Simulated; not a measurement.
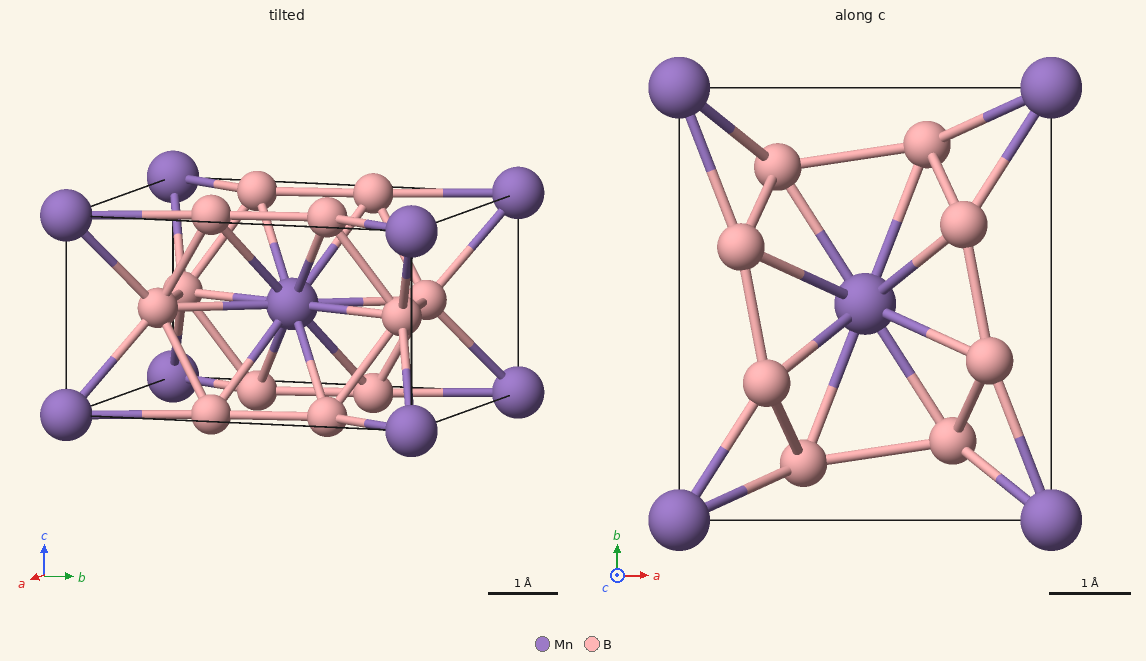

We look at a ball-and-stick model of the crystal slightly off an axis and along the c axis. Thin lines show the conventional unit cell, with boundary atoms drawn in all their periodic places. Cell: a = 4.61 Å, b = 5.36 Å, c = 2.94 Å, α = 90.00°, β = 90.00°, γ = 90.00°.

It derives from a structure listed in the Materials Project. Earlier steps of the study, as a rule a relaxation of our own, may have changed the cell and positions, so they can lie some per cent off the listed ones. It went into a calculation with the program.

**Explain the picture.**

Its composition is MnB4. The symmetry is that of Pnnm (No. 58), on a primitive orthorhombic lattice. One cell contains 2 Mn, 8 B, 10 atoms in all. Mn bonds to twelve B at about 2.0 to 2.2 Å. The coordination shell of B holds four B and three Mn (about 1.7 to 1.9 Å to B, 2.0 to 2.2 Å to Mn). Some metal-metal contacts may not be counted. The bonds build a three-dimensional framework.

Theory: DFT PBE, scalar-relativistic, plane waves, PAW. Numerical settings: 420 eV cutoff, the zone sampled with 8×8×12 points, Gaussian smearing of 0.1 eV, collinear spins.

**Which atoms carry magnetic moments in this run, and how do they order?**

The state reached is ferromagnetic. Sizes: Mn 0.5 μB; net moment 1.2 μB in the run's cell of 10 atoms.

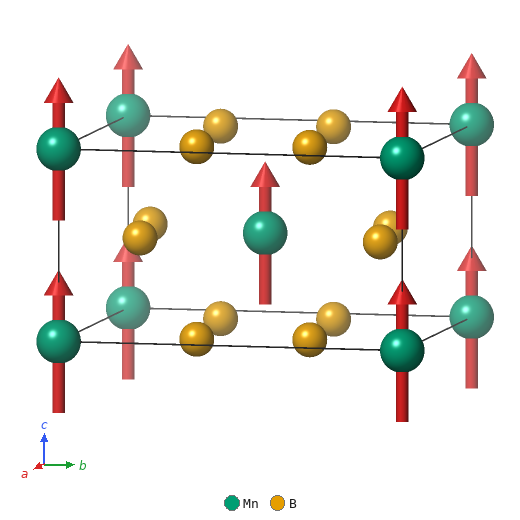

Site moments above 0.25 μB as arrows, small induced ones on non-metal atoms left out (red along the largest or up, blue against, purple across). The run's cell of 10 atoms is drawn.

**What is the band gap, if any?**

No gap: in this calculation bands cross the Fermi level.

**State the Bader charges by element.**

Mn +0.69 e; B -0.25 to -0.09 e.

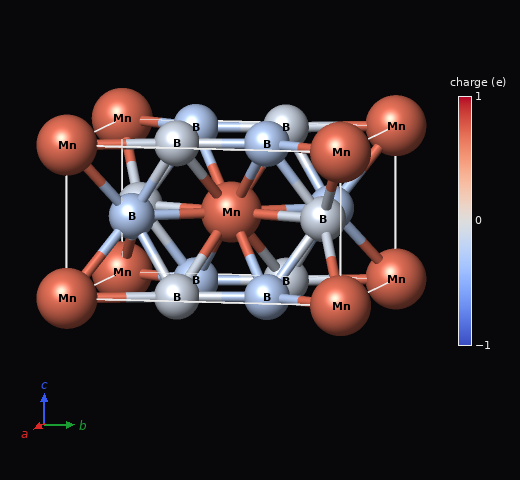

The atoms coloured by those charges. The run's cell of 10 atoms is drawn.

**Is this an equilibrium geometry for the method given?**

Yes. All forces vanish to within 0.01 eV/Å. The pressure is 0.0 GPa, close to zero.

A run of the calculation behind this (10 atoms in its input, 2 SCF iterations) took 5.1 min of wall time on one thread of Arm Neoverse V2, with a peak memory of 1.1 GiB. Command: `dft run input.yaml --threads 1 --pin off --max-ram 2560MiB --backend cpu --events-out ev --progress --plain --runs-dir out`. The host was shared with other jobs. The program was a development build.
